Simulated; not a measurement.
## Run report: ZrS, geometry relaxation (part 1 of 2)

System: ZrS (slab, 4 atoms in the cell).
Method: DFT PBE+D3(BJ), scalar-relativistic, plane waves, PAW, PAW set soft_1, no spin polarisation.

The structure derives from an entry of the Crystallography Open Database. The input holds or restrains some coordinates. Forces given for the steps count only the free coordinates. Figures and captions count atoms from 1; the log counts them from 0 in places.

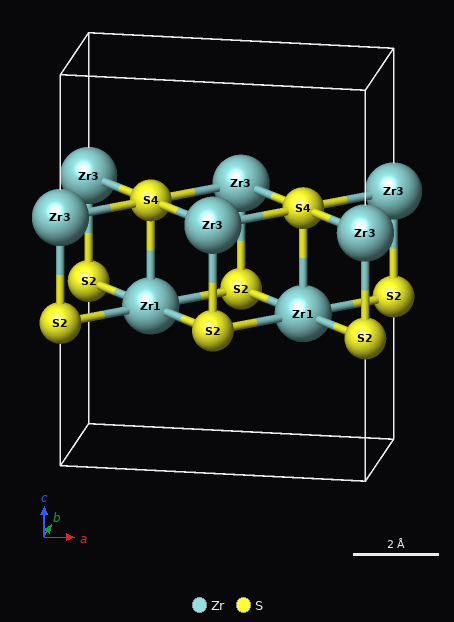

*The structure as given in the input (ball-and-stick view of the 2 × 1 repeat of the cell, with the vacuum cut short, seen slightly off an axis; atoms are numbered from 1 in the order of the input). An atom can appear more than once, as a periodic image.*

Input file
```yaml
crystal:
  lattice:
    - [3.6545340828, 0.0, 0.0]
    - [0.0, 3.6545340828, 0.0]
    - [0.0, 0.0, 16.584145832]
  atoms:
    - { symbol: Zr, position: [0.5, 0.5, 0.4220898725] }
    - { symbol: S, position: [0.0, 0.0, 0.4220898725] }
    - { symbol: Zr, position: [0.0, 0.0, 0.5779101275] }
    - { symbol: S, position: [0.5, 0.5, 0.5779101275] }
basis:
  ecutwfc: 420
kpoints:
  mp_grid: { grid: [8, 8, 1] }
hamiltonian:
  xc: pbe
  pseudopotentials: { kind: paw, paw: { folder: soft_1 } }
  dispersion: d3bj
scf:
  occupations: { method: gaussian, width: 0.1 }
output:
  forces: true
  eigenvalues: true
relax:
  adjacent_minimum: "off"
  f_tol: 0.03
  max_steps: 50
  constraints: [{ sites: [0, 1] }]
efield:
  axis: 3
  dipole_correction: true
  ramp_width: 0.04
```

Machine: 1 thread of Arm Neoverse V1, 24 GiB of memory available, shared host.

Command:
```bash
dft run input.yaml --threads 1 --pin off --max-ram 3072MiB --backend cpu --events-out ev --progress --plain --runs-dir out
```

Log
```
Engine: dft, aarch64-unknown-linux-gnu
Pseudopotentials: kind: paw
Pseudopotential: Zr, paw, valence charge 12, recommended cutoff 420 eV (normal), [file]
Pseudopotential: S, paw, valence charge 6, recommended cutoff 420 eV (normal), [file]
Functional definition: PBE
  parameter kappa = 0.804
  parameter beta = 0.06672455060314922
  exchange = pbe_x(kappa = kappa, mu = beta*pi^2/3)
  correlation = pbe_c(beta = beta)
Crystal: 4 atoms, lattice volume = 221.492 Å³
Basis set: ecut = 420 eV, 4319 PW (Γ), exchange–correlation on 50×50×240 points (8 copies of the dense FFT grid, shifted against one another)
Bands: 22, of which v1, the nominal top of the filled ones, is band 18 counted from 1 (17 counted from 0)
Symmetry: 8 space group operations
k-points: 15 of 64
Non-local potential: Zr, projectors of the file, l = 0: 3, l = 1: 2, l = 2: 2, l = 3: 1
Non-local potential: S, projectors of the file, l = 0: 2, l = 1: 2, l = 2: 1
PAW form: soft (Blöchl's): semilocal exchange-correlation on the pseudo side does not see the compensation charge
PAW one-centre angular grid: Zr, 590 points (default); XC on 64 Gauss nodes
PAW one-centre angular grid: S, 110 points (default); XC on 64 Gauss nodes
Initial density: superposition of atomic densities (neutral atoms: chi_scale 0, normalization atom)
Initial wavefunctions: pseudopotential atomic-orbital guess
Functional: x = pbe(κ = 0.804, μ = 0.2195149727645171), c = pbe(β = 0.06672455060314922)
SCF iter   1: F=—  HF=-10178.728097 eV  |F-HF|=—  |Δ(HF+E_count)|=         —  Δρ=2.32e-2  dr2=5.05e0  ethr=3.10e-3  p=0.000 e·Å  D=5.99e-15 V/Å  ΔV_dip=-0.00 eV  dr2_dipole=6.69e-8  V_vac-E_F(+/−)=5.52/5.52 eV  ⟨swp⟩=9.1  Hψ=4351  notcnv=0
efield: sawtooth ramp at fractional position 0.9800 (placed from the atoms, in the widest stretch of the axis that holds none; the zero of the levels goes with the place), width 0.0400; the density the first Hamiltonian is built on has a dipole p = 0.000 e·Å; the dipole correction subtracts the counter field D = 5.99e-15 V/Å, which shifts the + side's vacuum level by -0.00 eV against the − side's; the planar-averaged density in the ramp window peaks in size at 5.5e-8 e/Å³
automatic band count: the SCF goes on with 26 bands, as 22 were too few: the levels above may hold too much charge
preconditioner: auto → LDOS  [metal: Δε(μ)=0.044 eV  Ē_g=8.733 eV  σ=0.100 eV  W_gap=0.24  n_scr=30 (ndim 8)  ℏωp=11.2 eV  f_vac=0.551  D(μ)=4.40/eV (n_scr^D=30)  β→1.0]
SCF iter   2: F=—  HF=-10177.540585 eV  |F-HF|=—  |Δ(HF+E_count)|=    1.19e0  Δρ=1.45e-2  dr2=7.10e-1  ethr=3.10e-3  p=0.000 e·Å  D=1.17e-4 V/Å  ΔV_dip=-0.00 eV  dr2_dipole=1.23e-6  V_vac-E_F(+/−)=3.44/3.44 eV  ⟨swp⟩=4.5  Hψ=1082  notcnv=0  defer=30
SCF iter   3: F=—  HF=-10177.521308 eV  |F-HF|=—  |Δ(HF+E_count)|=   1.93e-2  Δρ=5.40e-3  dr2=2.89e-1  ethr=1.97e-3  p=0.000 e·Å  D=1.65e-4 V/Å  ΔV_dip=-0.00 eV  dr2_dipole=1.21e-6  V_vac-E_F(+/−)=3.76/3.77 eV  ⟨swp⟩=3.9  Hψ=952  notcnv=0  defer=31
SCF iter   4: F=—  HF=-10177.481333 eV  |F-HF|=—  |Δ(HF+E_count)|=   4.00e-2  Δρ=2.31e-3  dr2=5.24e-2  ethr=8.03e-4  p=0.000 e·Å  D=1.14e-4 V/Å  ΔV_dip=-0.00 eV  dr2_dipole=1.20e-6  V_vac-E_F(+/−)=3.49/3.49 eV  ⟨swp⟩=2.7  Hψ=589  notcnv=0  defer=30
SCF iter   5: F=—  HF=-10177.472444 eV  |F-HF|=—  |Δ(HF+E_count)|=   8.89e-3  Δρ=3.99e-4  dr2=1.04e-3  ethr=1.46e-4  p=0.000 e·Å  D=7.44e-5 V/Å  ΔV_dip=-0.00 eV  dr2_dipole=4.91e-7  V_vac-E_F(+/−)=3.33/3.33 eV  ⟨swp⟩=1.9  Hψ=485  notcnv=0  defer=30
SCF iter   6: F=—  HF=-10177.472302 eV  |F-HF|=—  |Δ(HF+E_count)|=   1.42e-4  Δρ=9.84e-5  dr2=8.65e-5  ethr=2.88e-6  p=0.000 e·Å  D=3.97e-5 V/Å  ΔV_dip=-0.00 eV  dr2_dipole=1.19e-7  V_vac-E_F(+/−)=3.30/3.30 eV  ⟨swp⟩=2.8  Hψ=704  notcnv=0  defer=30
SCF iter   7: F=-10177.472325 eV  HF=-10177.472327 eV  |F-HF|=1.62e-6  |Δ(HF+E_count)|=   2.51e-5  Δρ=2.27e-5  dr2=6.29e-6  ethr=6.25e-8  p=0.000 e·Å  D=1.83e-5 V/Å  ΔV_dip=-0.00 eV  dr2_dipole=1.90e-8  V_vac-E_F(+/−)=3.29/3.29 eV  ⟨swp⟩=14.4  Hψ=2477  notcnv=0
SCF 1 converged in 7 iterations: F = -10177.472325 eV  dr2 = 6.29e-6
  greatest PAW one-centre occupation: 0.996 electrons in one spin orbital (limit 2), on the Zr atom at site 2 (counted from 0), in its partial waves of l = 0
relax step   1: F+E_penalty+E_count = -10177.47232549 eV  Δ(F+E_penalty+E_count) = +0.000e0 eV  max|allowed force component| = 1.795e0 eV/Å  Δτ_max = 0.0000 Å  (7 SCF iters, dr2 threshold 2.25e-5 eV, accepted)
Bands: 26, of which v1, the nominal top of the filled ones, is band 18 counted from 1 (17 counted from 0)
Initial density: handed on by an earlier stage of this run
Initial wavefunctions: those handed on with the density
iter 1 solved again at ethr=5.31e-4 eV; its pass at ethr=3.10e-3 eV (dr2=1.91e-1 eV) is discarded
SCF iter   1: F=—  HF=-10177.777626 eV  |F-HF|=—  |Δ(HF+E_count)|=         —  Δρ=6.41e-3  dr2=1.87e-1  ethr=5.31e-4  p=0.000 e·Å  D=1.83e-5 V/Å  ΔV_dip=-0.00 eV  dr2_dipole=1.95e-4  V_vac-E_F(+/−)=3.42/3.43 eV  ⟨swp⟩=1.7  Hψ=1826  notcnv=0  defer=28
efield: sawtooth ramp at fractional position 0.9800 (handed on by an earlier solve), width 0.0400; the density the first Hamiltonian is built on has a dipole p = 0.000 e·Å; the dipole correction subtracts the counter field D = 1.83e-5 V/Å, which shifts the + side's vacuum level by -0.00 eV against the − side's; the planar-averaged density in the ramp window peaks in size at 1.0e-5 e/Å³
preconditioner: auto → LDOS  [metal: Δε(μ)=0.016 eV  Ē_g=8.203 eV  σ=0.100 eV  W_gap=0.09  n_scr=30 (ndim 8)  ℏωp=11.2 eV  f_vac=0.585  D(μ)=3.64/eV (n_scr^D=12)  β→1.0]
SCF iter   2: F=—  HF=-10177.746652 eV  |F-HF|=—  |Δ(HF+E_count)|=   3.10e-2  Δρ=3.43e-3  dr2=4.15e-2  ethr=5.21e-4  p=-0.002 e·Å  D=-1.47e-3 V/Å  ΔV_dip=0.02 eV  dr2_dipole=1.84e-4  V_vac-E_F(+/−)=3.26/3.24 eV  ⟨swp⟩=3.1  Hψ=653  notcnv=0  defer=28
SCF iter   3: F=—  HF=-10177.738934 eV  |F-HF|=—  |Δ(HF+E_count)|=   7.72e-3  Δρ=8.75e-4  dr2=7.56e-3  ethr=1.15e-4  p=-0.005 e·Å  D=-3.71e-3 V/Å  ΔV_dip=0.06 eV  dr2_dipole=4.25e-4  V_vac-E_F(+/−)=3.29/3.22 eV  ⟨swp⟩=2.5  Hψ=752  notcnv=0  defer=29
SCF iter   4: F=—  HF=-10177.737696 eV  |F-HF|=—  |Δ(HF+E_count)|=   1.24e-3  Δρ=2.85e-4  dr2=9.05e-4  ethr=2.10e-5  p=-0.008 e·Å  D=-6.63e-3 V/Å  ΔV_dip=0.11 eV  dr2_dipole=3.29e-4  V_vac-E_F(+/−)=3.27/3.16 eV  ⟨swp⟩=2.4  Hψ=570  notcnv=0  defer=29
SCF iter   5: F=—  HF=-10177.737590 eV  |F-HF|=—  |Δ(HF+E_count)|=   1.06e-4  Δρ=1.22e-4  dr2=1.84e-4  ethr=2.52e-6  p=-0.012 e·Å  D=-9.52e-3 V/Å  ΔV_dip=0.16 eV  dr2_dipole=6.73e-5  V_vac-E_F(+/−)=3.27/3.12 eV  ⟨swp⟩=2.5  Hψ=558  notcnv=0  defer=29
SCF iter   6: F=-10177.737562 eV  HF=-10177.737568 eV  |F-HF|=6.19e-6  |Δ(HF+E_count)|=   2.21e-5  Δρ=4.20e-5  dr2=8.57e-6  ethr=2.78e-7  p=-0.014 e·Å  D=-1.17e-2 V/Å  ΔV_dip=0.19 eV  dr2_dipole=3.40e-6  V_vac-E_F(+/−)=3.28/3.08 eV  ⟨swp⟩=11.8  Hψ=2317  notcnv=0
WARN: efield: at this solve's end the planar-averaged density reaches 1.23e-5 e/Å³ inside the ramp window [0.9197, 0.0803] (bound 1e-5 e/Å³); the window's nearer edge stands 5.61 Å from this solve's nearest atom along the axis. Its work functions, free energy, forces, stress, dipole, levels and responses can be off, and this figure does not tell by how much. A short vacuum, a low `basis.ecutwfc` or `basis.ecutrho_ratio` and negative occupations (`scf.occupations.method`) can put density there. See the manual's quickstart, § The vacuum guard
SCF 2 converged in 6 iterations: F = -10177.737562 eV  dr2 = 8.57e-6
relax step   2: F+E_penalty+E_count = -10177.73756186 eV  Δ(F+E_penalty+E_count) = -2.652e-1 eV  max|allowed force component| = 5.471e-1 eV/Å  Δτ_max = 0.1965 Å  (6 SCF iters, dr2 threshold 1.00e-4 eV, accepted)
SCF iter   1: F=—  HF=-10177.782536 eV  |F-HF|=—  |Δ(HF+E_count)|=         —  Δρ=2.61e-3  dr2=3.78e-2  ethr=2.51e-3  p=-0.014 e·Å  D=-1.17e-2 V/Å  ΔV_dip=0.19 eV  dr2_dipole=9.45e-3  V_vac-E_F(+/−)=3.27/3.08 eV  ⟨swp⟩=4.1  Hψ=1036  notcnv=0  defer=25
efield: sawtooth ramp at fractional position 0.9800 (handed on by an earlier solve), width 0.0400; the density the first Hamiltonian is built on has a dipole p = -0.014 e·Å; the dipole correction subtracts the counter field D = -1.17e-2 V/Å, which shifts the + side's vacuum level by +0.19 eV against the − side's; the planar-averaged density in the ramp window peaks in size at 1.3e-5 e/Å³
preconditioner: auto → LDOS  [metal: Δε(μ)=0.049 eV  Ē_g=8.109 eV  σ=0.100 eV  W_gap=0.27  n_scr=30 (ndim 8)  ℏωp=11.2 eV  f_vac=0.580  D(μ)=3.25/eV (n_scr^D=8)  β→1.0]
SCF iter   2: F=—  HF=-10177.777607 eV  |F-HF|=—  |Δ(HF+E_count)|=   4.93e-3  Δρ=1.74e-3  dr2=1.28e-2  ethr=1.05e-4  p=-0.028 e·Å  D=-2.32e-2 V/Å  ΔV_dip=0.38 eV  dr2_dipole=2.29e-4  V_vac-E_F(+/−)=3.42/3.04 eV  ⟨swp⟩=3.2  Hψ=784  notcnv=0  defer=27
SCF iter   3: F=—  HF=-10177.775068 eV  |F-HF|=—  |Δ(HF+E_count)|=   2.54e-3  Δρ=4.31e-4  dr2=1.84e-3  ethr=3.55e-5  p=-0.026 e·Å  D=-2.14e-2 V/Å  ΔV_dip=0.35 eV  dr2_dipole=6.39e-4  V_vac-E_F(+/−)=3.39/3.03 eV  ⟨swp⟩=2.1  Hψ=536  notcnv=0  defer=27
SCF iter   4: F=—  HF=-10177.774874 eV  |F-HF|=—  |Δ(HF+E_count)|=   1.94e-4  Δρ=1.37e-4  dr2=9.43e-5  ethr=5.10e-6  p=-0.029 e·Å  D=-2.36e-2 V/Å  ΔV_dip=0.39 eV  dr2_dipole=1.69e-5  V_vac-E_F(+/−)=3.41/3.02 eV  ⟨swp⟩=2.1  Hψ=482  notcnv=0  defer=27
SCF iter   5: F=-10177.774848 eV  HF=-10177.774850 eV  |F-HF|=1.46e-6  |Δ(HF+E_count)|=   2.40e-5  Δρ=3.90e-5  dr2=5.32e-6  ethr=5.20e-8  p=-0.029 e·Å  D=-2.41e-2 V/Å  ΔV_dip=0.40 eV  dr2_dipole=5.57e-7  V_vac-E_F(+/−)=3.41/3.02 eV  ⟨swp⟩=14.9  Hψ=2547  notcnv=0
WARN: efield: at this solve's end the planar-averaged density reaches 1.28e-5 e/Å³ inside the ramp window [0.9197, 0.0803] (bound 1e-5 e/Å³); the window's nearer edge stands 5.46 Å from this solve's nearest atom along the axis. Its work functions, free energy, forces, stress, dipole, levels and responses can be off, and this figure does not tell by how much. A short vacuum, a low `basis.ecutwfc` or `basis.ecutrho_ratio` and negative occupations (`scf.occupations.method`) can put density there. See the manual's quickstart, § The vacuum guard
SCF 3 converged in 5 iterations: F = -10177.774848 eV  dr2 = 5.32e-6
relax step   3: F+E_penalty+E_count = -10177.77484844 eV  Δ(F+E_penalty+E_count) = -3.729e-2 eV  max|allowed force component| = 9.137e-2 eV/Å  Δτ_max = 0.1426 Å  (5 SCF iters, dr2 threshold 1.87e-5 eV, accepted)
```
